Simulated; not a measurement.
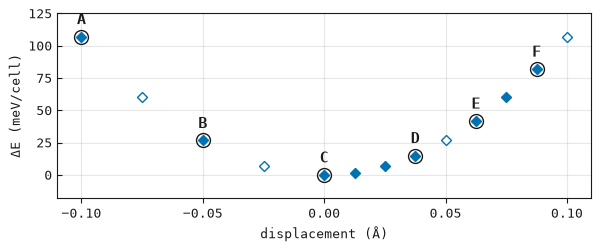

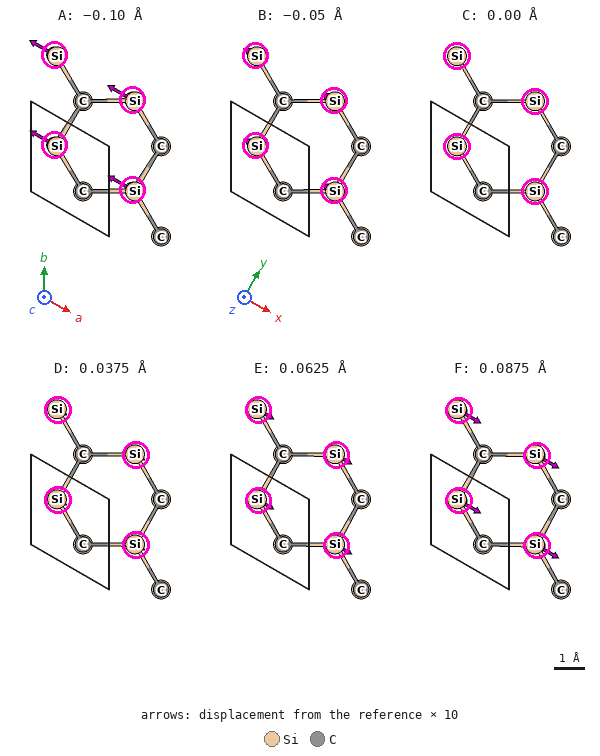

Solid SiC (P6_3mc): a C atom (one in each cell of 4 atoms) is moved along Cartesian [1 0 0], all else fixed. The lettered frames are marked on the plot. Hollow markers are points alike by symmetry, not computed again. A ball-and-stick model of the cell of the calculation, repeated 2 × 2 × 1 with one cell outlined, seen along the c axis. The ringed atoms are those of the scanned coordinate. Purple arrows: displacements from the reference.

The calculation used DFT PBE, scalar-relativistic, plane waves, PAW. Settings: plane-wave cutoff 420 eV; k-point mesh 12 × 12 × 6; occupations gaussian; smearing width 0.05 eV; no spin polarisation. Energies (free energies at the smearing named) are counted from the cell as listed in its source, which wasn't relaxed.

**What does the scan show?**

The lowest computed point lies at the displacement 0.00 Å (0.0 meV/cell). The curvature at zero is about 21 eV/Å². The well is symmetric. At the highest point the shortest interatomic distance is 1.79 Å, against 1.87 Å in the reference. The distortion takes the space group from P6_3mc to P1.

Cost: 9 of the runs behind this (PBE single point; inputs of 4 atoms) needed 2.6 to 15 s of wall time each (median 11 s), on 2 threads of Arm Neoverse V1 or Arm Neoverse V2. Launch command: `dft run input.yaml --threads 2 --pin off --max-ram 5120MiB --backend cpu --events-out ev --progress --plain --runs-dir out`. The hosts were shared with other jobs. The program was a development build.
